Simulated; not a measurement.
## Run report: Bi2Te3, field-gradient calculation

Bi2Te3 (R-3m, 5 atoms in the cell), computed with DFT, PBE, PAW with the program's default frozen-core files, scalar-relativistic, no spin polarisation.

The structure derives from an entry of the Crystallography Open Database. It belongs to a series of runs on one base structure; here: volume scaled by 0.99, PAW files.

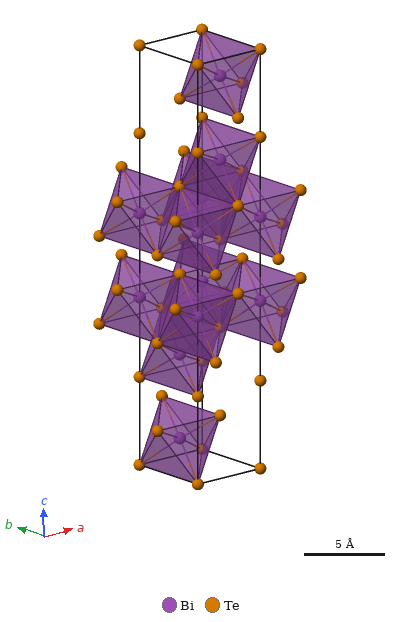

*The structure (polyhedral view of the cell 3 times as large as that of the calculation, set on its symmetry axes, seen at an oblique angle; polyhedra are completed across the faces of the cell).*

Key numbers:

- outcome: converged
- space group (tolerance 0.01 Å): R-3m (166)
- electrons treated: 78
- free energy: −45734.0861 eV
- Fermi energy: 9.636 eV
- pressure: 2.47 GPa
- field gradient V_zz (10²¹ V/m²): Bi 2.36, Bi 2.36, Te 9.93, Te 0.89, Te 0.89
- largest force (length of the vector): 0.021 eV/Å
- hardware: 2 threads of Intel Xeon (Sapphire Rapids), 64 GiB of memory available, shared host
- wall time: 11 s (CPU time 21 s)
- peak memory: 0.71 GiB

Warnings of the run: the field gradients leave out spin–orbit coupling. Spin–orbit coupling is left out, which matters for Bi.

Input:
```yaml
crystal:
  lattice:
    - [2.1856660536, 1.2618948844, 10.1316708497]
    - [-2.1856660536, 1.2618948844, 10.1316708497]
    - [0.0, -2.5237897687, 10.1316708497]
  atoms:
    - { symbol: Bi, position: [0.4, 0.4, 0.4] }
    - { symbol: Bi, position: [0.6, 0.6, 0.6] }
    - { symbol: Te, position: [0.0, 0.0, 0.0] }
    - { symbol: Te, position: [0.2095, 0.2095, 0.2095] }
    - { symbol: Te, position: [0.7905, 0.7905, 0.7905] }
kpoints:
  mp_grid: { grid: [7, 7, 7] }
scf:
  occupations: { method: fermi_dirac, width: 0.08 }
hamiltonian:
  xc: pbe
  pseudopotentials: { kind: paw }
output:
  forces: true
  stress: true
  eigenvalues: true
  efg: { contact_densities: true }
  write_density: true
  write_potential: true
  elf: true
  volumetric_format: npy
```

Launched with:
```bash
dft run input.yaml --threads 2 --pin off --max-ram 6144MiB --backend cpu --events-out ev --progress --plain --runs-dir out
```

Log:
```
basis.fft_grid_basis auto: the FFT boxes are laid along the combinations [[1, -1, 0], [0, 1, 0], [0, -1, 1]] of the cell's own vectors, 4.371, 10.441 and 4.371 Å long. The dense box has 30×72×30 points. Along the cell's own vectors, as sized, it would have 72×72×72, 5.76 times as many. Of the 12 symmetry operations that the crystal satisfies within crystal.symmetry.tolerance (time reversal apart; of a slab, those that keep its plane) the dense box along the cell's own vectors carries 12, and the one as laid loses 8 of those. basis.fft_grid_basis: typed keeps the cell's own vectors: state it where this run's energies or levels are differenced outside the engine with another run's, or held beside a run that keeps those vectors. Those combinations have planes normal to reciprocal vector 3, as the cell's own vectors have. Each planar average written beside output.write_density, output.write_potential has a row for each plane of the box: 30. The volumetric files lie along those combinations, not along the cell's own vectors: a cube or XSF file states them, and fields.json those of NumPy files.
Te, Bi: output.efg is read without spin–orbit coupling, which moves field gradients at and beside such atoms by some per cent and up to a factor of two; PAW files take it under magnetization.noncollinear and magnetization.spin_orbit
Engine: dft, x86_64-unknown-linux-gnu
Pseudopotentials: kind: paw
Pseudopotential: Bi, paw, valence charge 15, recommended cutoff 420 eV (normal), Bi.paw
Pseudopotential: Te, paw, valence charge 16, recommended cutoff 420 eV (normal), Te.paw
Functional definition: PBE
  parameter kappa = 0.804
  parameter beta = 0.06672455060314922
  exchange = pbe_x(kappa = kappa, mu = beta*pi^2/3)
  correlation = pbe_c(beta = beta)
Crystal: 5 atoms, lattice volume = 167.664 Å³
Basis set: ecut = 420 eV, 3285 PW (Γ), FFT grids on a1−a2, a2, −a2+a3, exchange–correlation on 60×144×60 points (8 copies of the dense FFT grid, shifted against one another)
Bands: 47, of which v1, the nominal top of the filled ones, is band 39 counted from 1 (38 counted from 0)
Symmetry: 12 space group operations
Space group: R-3m (ITA 166), of the structure as read, at distance tolerance 5.5e-5 Å
k-points: 44 of 343
Non-local potential: Bi, projectors of the file, l = 0: 2, l = 1: 2, l = 2: 2, l = 3: 2
Non-local potential: Te, projectors of the file, l = 0: 2, l = 1: 2, l = 2: 2, l = 3: 2
PAW form: soft (Blöchl's): semilocal exchange-correlation on the pseudo side does not see the compensation charge
PAW one-centre angular grid: Bi, 590 points (default); XC on 64 Gauss nodes
PAW one-centre angular grid: Te, 590 points (default); XC on 64 Gauss nodes
Initial density: superposition of atomic densities (neutral atoms: chi_scale 0, normalization atom), corrected by the library's trained network
Initial wavefunctions: pseudopotential atomic-orbital guess
Functional: x = pbe(κ = 0.804, μ = 0.2195149727645171), c = pbe(β = 0.06672455060314922)
SCF iter   1: F=—  HF=-45734.088866 eV  |F-HF|=—  |Δ(HF+E_count)|=         —  Δρ=1.01e-3  dr2=2.46e-3  ethr=1.77e-3  ⟨swp⟩=9.2  Hψ=9029  notcnv=0
preconditioner: auto → Resta (q_TF=auto, 2.402 Å⁻¹)  ε∞=4.2  [insulator: Δε(μ)=0.290 eV  Ē_g=8.466 eV  σ=0.080 eV  W_gap=0.72  n_scr=42 (ndim 8)  ℏωp=15.2 eV  f_vac=0.014  D(μ)=0.04/eV (n_scr^D=0)  ε∞_Penn≈4.2]
SCF iter   2: F=—  HF=-45734.085881 eV  |F-HF|=—  |Δ(HF+E_count)|=   2.99e-3  Δρ=5.30e-4  dr2=6.14e-4  ethr=3.15e-6  ⟨swp⟩=3.0  Hψ=4287  notcnv=0
SCF iter   3: F=—  HF=-45734.086010 eV  |F-HF|=—  |Δ(HF+E_count)|=   1.29e-4  Δρ=2.71e-4  dr2=1.50e-4  ethr=7.88e-7  ⟨swp⟩=2.2  Hψ=3046  notcnv=0
SCF iter   4: F=—  HF=-45734.086102 eV  |F-HF|=—  |Δ(HF+E_count)|=   9.24e-5  Δρ=9.12e-5  dr2=3.24e-5  ethr=1.92e-7  ⟨swp⟩=2.0  Hψ=2653  notcnv=0
SCF iter   5: F=—  HF=-45734.086124 eV  |F-HF|=—  |Δ(HF+E_count)|=   2.12e-5  Δρ=4.24e-5  dr2=4.01e-6  ethr=4.15e-8  ⟨swp⟩=2.1  Hψ=2474  notcnv=0
SCF iter   6: F=—  HF=-45734.086126 eV  |F-HF|=—  |Δ(HF+E_count)|=   1.92e-6  Δρ=8.64e-6  dr2=1.43e-7  ethr=5.14e-9  ⟨swp⟩=2.6  Hψ=3652  notcnv=0
SCF iter   7: F=-45734.086126 eV  HF=-45734.086126 eV  |F-HF|=2.52e-9  |Δ(HF+E_count)|=   2.21e-7  Δρ=2.14e-6  dr2=8.87e-9  ethr=1.28e-10  ⟨swp⟩=14.4  Hψ=16485  notcnv=0
SCF 1 converged in 7 iterations: F = -45734.086126 eV  dr2 = 8.87e-9
  greatest PAW one-centre occupation: 0.998 electrons in one spin orbital (limit 2), on the Te atom at site 4 (counted from 0), in its partial waves of l = 2
```

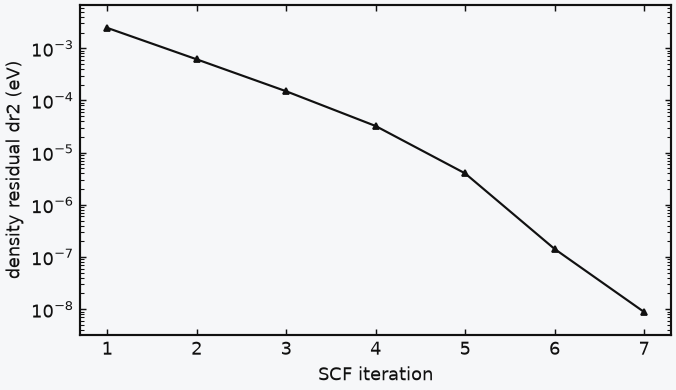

*Convergence of the self-consistent field: density residual dr2 against the SCF iteration.*

The residual falls at every step.

```
SCF converged after 7 iterations
Free energy (F): -45734.086126 eV
Harris-Foulkes:  -45734.086126 eV  (|F-HF|=2.52e-9)
Internal energy: -45734.084767 eV  (E = F + TS)
E sigma→0 (E₀):  -45734.085446 eV
Entropy (-TS):   -0.001359 eV (-0.272 meV/atom)
Fermi energy:    9.635575 eV
--- Per-component energies (eV) ---
  E_band       = -980.682229
  E_kinetic    = 1145.110797
  E_local      = -6824.008134  (includes V_loc(G=0)·N_el)
  E_nonlocal   = 191.614379
  E_hartree    = 3410.170322
  E_xc         = -676.911754
  E_vxc        = -602.475822  (∫ρ·V_xc dr)
  E_paw        = -35312.392821  (= ΣΔE_a)
  E_vpaw       = -1711.261740  (= ΣTr[D̂ρ^β])
  E_aug_tail   = -0.001458  (compensation charges beyond the density's cutoff)
  E_ewald      = -7667.666099
  E_smearing   = -0.001359  (= −TS)
  E_closure    = 0.000000  (closes the sum)
  Σ components = -45734.086126   (vs F -45734.086126, Δ=0.00e0)
--- Forces (eV/Å), atoms counted from 1 ---
  atom   1  Bi     0.00000000     0.00000000     0.00984396
  atom   2  Bi     0.00000000    -0.00000000    -0.00984396
  atom   3  Te     0.00000000     0.00000000     0.00000000
  atom   4  Te     0.00000000    -0.00000000    -0.02118103
  atom   5  Te    -0.00000000     0.00000000     0.02118103
  max |Σ_I F_I| component: 0.00e0 eV/Å
--- Stress (GPa, compression-positive) ---
        2.527851       0.000000      -0.000000
        0.000000       2.527851      -0.000000
       -0.000000      -0.000000       2.361605
  P = ⅓ Tr σ = 2.4724 GPa (24.724 kbar)
--- PAW observables at the nuclei: V_zz in 10²¹ V/m², potentials from the cell's mean, atoms counted from 1 ---
  atom   1  Bi V_zz =    +2.363925   η = 0.0000   by run symmetry: allowed
            electrostatic potential = -17829.146600 V   contact ρ = 17906603.515707 e/Å³
  atom   2  Bi V_zz =    +2.363925   η = 0.0000   by run symmetry: allowed
            electrostatic potential = -17829.146600 V   contact ρ = 17906603.515707 e/Å³
  atom   3  Te V_zz =    +9.931868   η = 0.0000   by run symmetry: allowed
            electrostatic potential = -8649.321317 V   contact ρ = 1468742.062019 e/Å³
  atom   4  Te V_zz =    +0.886327   η = 0.0000   by run symmetry: allowed
            electrostatic potential = -8649.136062 V   contact ρ = 1468759.145505 e/Å³
  atom   5  Te V_zz =    +0.886327   η = 0.0000   by run symmetry: allowed
            electrostatic potential = -8649.136062 V   contact ρ = 1468759.145505 e/Å³
--- Band table (eV; the first three rows and the last of 44) ---
  k-point 0: bands = ["-27.2565", "-27.2565", "-27.2516", "-27.2496", "-27.2490", "-27.2490", "-27.2476", "-27.2476", "-27.2466", "-27.2466", "-27.1037", "-27.0974", "-27.0974", "-27.0668", "-27.0668", "-13.7509", "-13.7509", "-13.7490", "-13.7490", "-13.7414", "-13.7400", "-13.7373", "-13.7373", "-13.7359", "-13.7359", "-3.9357", "-3.1954", "-1.9902", "0.5553", "1.0217", "7.1368", "7.3735", "7.7133", "7.7133", "7.7443", "7.7443", "8.5895", "8.5895", "9.4860", "9.7712", "10.1189", "10.1189", "11.4494", "11.5968", "11.5968", "14.2853", "14.8109"]
  k-point 1: bands = ["-27.2565", "-27.2564", "-27.2512", "-27.2500", "-27.2490", "-27.2487", "-27.2476", "-27.2475", "-27.2466", "-27.2465", "-27.1036", "-27.0974", "-27.0974", "-27.0668", "-27.0666", "-13.7527", "-13.7506", "-13.7489", "-13.7470", "-13.7402", "-13.7390", "-13.7380", "-13.7371", "-13.7367", "-13.7354", "-3.7545", "-3.0423", "-1.8616", "0.3904", "0.8691", "6.2950", "6.4088", "7.1105", "7.1215", "7.8071", "8.1240", "8.3357", "8.4921", "8.8101", "10.7319", "10.8048", "10.8684", "11.4037", "11.4791", "12.1023", "13.7637", "14.4253"]
  k-point 2: bands = ["-27.2565", "-27.2558", "-27.2510", "-27.2506", "-27.2489", "-27.2481", "-27.2475", "-27.2473", "-27.2466", "-27.2464", "-27.1033", "-27.0976", "-27.0974", "-27.0667", "-27.0660", "-13.7574", "-13.7549", "-13.7459", "-13.7436", "-13.7417", "-13.7395", "-13.7355", "-13.7348", "-13.7337", "-13.7335", "-3.2255", "-2.6280", "-1.5232", "-0.2186", "0.4287", "5.1567", "5.7883", "6.0855", "6.5838", "7.0486", "7.1898", "8.4239", "8.5004", "8.8202", "10.4566", "10.8529", "11.0324", "12.1452", "12.2927", "13.0407", "13.5790", "14.9519"]
  k-point 43: bands = ["-27.2565", "-27.2563", "-27.2512", "-27.2500", "-27.2490", "-27.2487", "-27.2476", "-27.2475", "-27.2466", "-27.2465", "-27.1036", "-27.0974", "-27.0974", "-27.0668", "-27.0666", "-13.7527", "-13.7506", "-13.7489", "-13.7470", "-13.7401", "-13.7390", "-13.7380", "-13.7371", "-13.7366", "-13.7354", "-3.6123", "-3.3430", "-1.3999", "-0.3337", "1.3173", "6.1604", "6.6756", "7.2303", "7.2662", "7.4387", "7.6442", "8.3758", "8.6949", "9.2549", "10.1058", "10.4209", "11.0531", "11.7189", "11.8089", "12.1683", "14.0803", "14.6470"]
```

File v_z.tsv:
```
# z_ang	v_es[eV]	v_tot[eV]
# format = dft-planar-average/11
# xc	pbe
# density_cutoff_ev	1680
# datasets	Bi=:simpson_from_first_knot:soft	Te=:simpson_from_first_knot:soft
# lattice	2.185666054	1.261894884	10.131670850
# lattice	-2.185666054	1.261894884	10.131670850
# lattice	0.000000000	-2.523789769	10.131670850
# sites	5
# site	83	0.000000000	0.000000000	12.158005020
# site	83	0.000000000	0.000000000	18.237007529
# site	52	0.000000000	0.000000000	0.000000000
# site	52	0.000000000	0.000000000	6.367755129
# site	52	0.000000000	0.000000000	24.027257420
0.000000	8.931692e0	-3.352054e-1
0.348043	8.932824e0	-3.414628e-1
0.696085	8.912824e0	-3.760756e-1
1.044128	8.847646e0	-4.512146e-1
1.392170	8.770335e0	-5.283667e-1
1.740213	8.667775e0	-6.299241e-1
2.088255	8.420771e0	-8.948863e-1
2.436298	7.918778e0	-1.429219e0
2.784341	7.147636e0	-2.223314e0
3.132383	6.192733e0	-3.187362e0
3.480426	5.236528e0	-4.146756e0
3.828468	4.456928e0	-4.935042e0
4.176511	3.899646e0	-5.518833e0
4.524553	3.546251e0	-5.906225e0
4.872596	3.379568e0	-6.094489e0
5.220639	3.342803e0	-6.137386e0
5.568681	3.379568e0	-6.094489e0
5.916724	3.546251e0	-5.906225e0
6.264766	3.899646e0	-5.518833e0
6.612809	4.456928e0	-4.935042e0
6.960851	5.236528e0	-4.146756e0
7.308894	6.192733e0	-3.187362e0
7.656937	7.147636e0	-2.223314e0
8.004979	7.918778e0	-1.429219e0
8.353022	8.420771e0	-8.948863e-1
8.701064	8.667775e0	-6.299241e-1
9.049107	8.770335e0	-5.283667e-1
9.397149	8.847646e0	-4.512146e-1
9.745192	8.912824e0	-3.760756e-1
10.093235	8.932824e0	-3.414628e-1
```

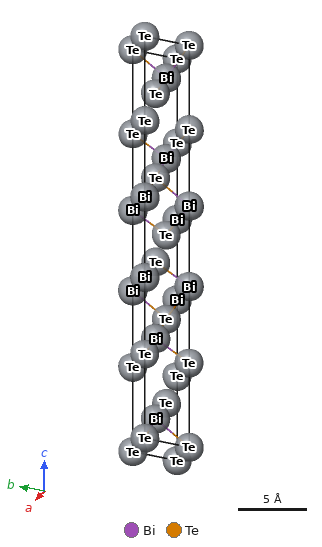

*Isosurface of the valence charge density (pseudo) at 0.5 e/Å³ (grey), seen at an oblique angle. Sticks mark near contacts. The outline is the cell set on symmetry axes.*

At this value the density breaks into separate islands; it holds about 75 % of the electrons treated as valence (semicore included). It is pinched off along the Bi–Te (3.06 Å) and Bi–Te (3.24 Å) contacts. On the grid the lowest density along these lines, outside the cores, is 0.29 e/Å³ (Bi–Te, 3.06 Å) and 0.21 e/Å³ (Bi–Te, 3.24 Å). The plotted fields are those of the smooth pseudo-waves, so they aren't physical inside the PAW spheres.

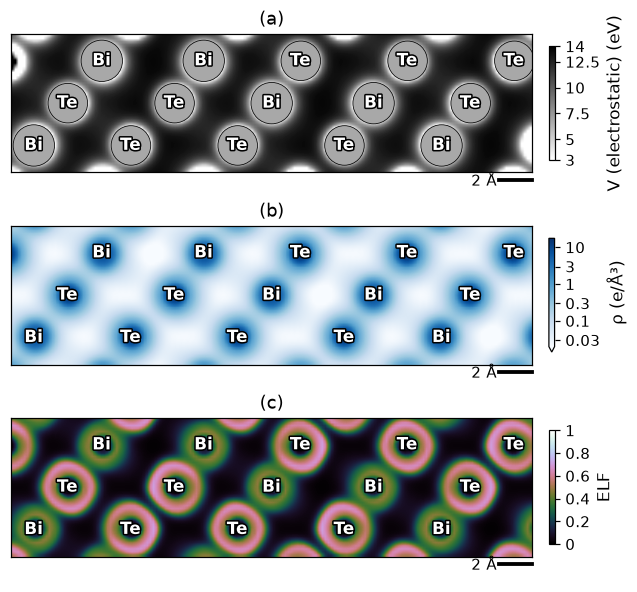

*(a) electrostatic potential energy of an electron; (b) valence electron density; (c) ELF on the (110) plane of the conventional cell. Grey discs, where drawn, cover atomic cores.*

The section cuts through Bi and Te sites. Bi–Te (3.06 Å): ρ is about 0.29 e/Å³ halfway; the ELF peaks at about 0.65 in the valence shell of Te, 1.3 Å from its nucleus, and drops to about 0.35 between the two atoms. Bi–Te (3.24 Å): the density is about 0.21 e/Å³ at the midpoint; the ELF peaks at about 0.65 in the valence shell of Te, 1.3 Å from its nucleus, and drops to about 0.30 between the two atoms. Away from the nuclei the density in this plane falls to 0.01 e/Å³ at its lowest. The strong features right at Bi lie inside the PAW spheres (semicore, d or f shells) and say nothing about bonding. Outside the cores the potential energy rises away from the atoms and is highest about 2.8 Å from the nearest atoms; outside the discs it spans about 10 eV, and its zero is arbitrary.
